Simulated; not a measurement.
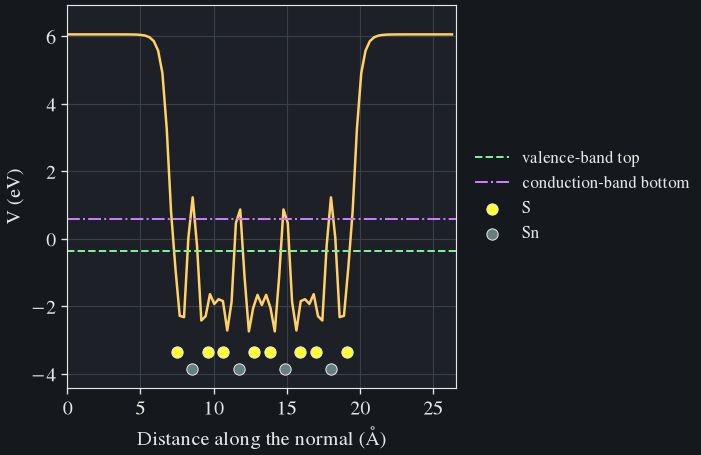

Plane-averaged electrostatic potential energy of an electron across the slab; circles at the bottom mark the heights of the atoms.

This input was run:

```
crystal:
  lattice:
    - [3.6513143057, 0.0, 0.0]
    - [0.0, 6.0589189068, 0.0]
    - [0.0, 0.0, 26.594480135]
  atoms:
    - { symbol: S, position: [0.0, 0.7567569613, 0.2820134089] }
    - { symbol: Sn, position: [0.5, 0.0, 0.3216473345] }
    - { symbol: S, position: [0.0, 0.2432430387, 0.3612812602] }
    - { symbol: S, position: [0.5, 0.7567569613, 0.4009151858] }
    - { symbol: Sn, position: [0.0, 0.0, 0.4405491115] }
    - { symbol: S, position: [0.5, 0.2432430387, 0.4801830372] }
    - { symbol: S, position: [0.0, 0.7567569613, 0.5198169628] }
    - { symbol: Sn, position: [0.5, 0.0, 0.5594508885] }
    - { symbol: S, position: [0.0, 0.2432430387, 0.5990848142] }
    - { symbol: S, position: [0.5, 0.7567569613, 0.6387187398] }
    - { symbol: Sn, position: [0.0, 0.0, 0.6783526655] }
    - { symbol: S, position: [0.5, 0.2432430387, 0.7179865911] }
basis:
  ecutwfc: 420
kpoints:
  mp_grid: { grid: [7, 5, 1] }
hamiltonian:
  xc: pbesol
scf:
  occupations: { method: gaussian, width: 0.05 }
  n_extra_bands: 1
output:
  forces: true
  stress: true
  eigenvalues: true
efield:
  axis: 3
  dipole_correction: true
  ramp_width: 0.04
```

Command:
```bash
dft run input.yaml --threads 1 --pin off --max-ram 2560MiB --backend cpu --events-out ev --progress --plain --runs-dir out
```

What are the ionisation potential and the electron affinity of the slab?

From the vacuum level at the right face the ionisation potential is 6.42 eV and the electron affinity 5.46 eV; the left face gives the same. The slab's gap, their difference before rounding, is 0.96 eV. The two vacuum levels agree, so the slab has no net dipole along its normal.

How thick are slab and vacuum?

The outermost atoms are 11.6 Å apart, which leaves 15.0 Å of vacuum in a cell 26.6 Å high.

The atoms aren't at rest in this cell (largest force 2.0 eV/Å), so the relaxed material can differ.

The PBEsol single point behind this (12 atoms in its input) took 62 s of wall time on one thread of Intel Xeon at 2.7 GHz, with a peak memory of 0.79 GiB. The host was shared, so the time is rough. The program was a development build.
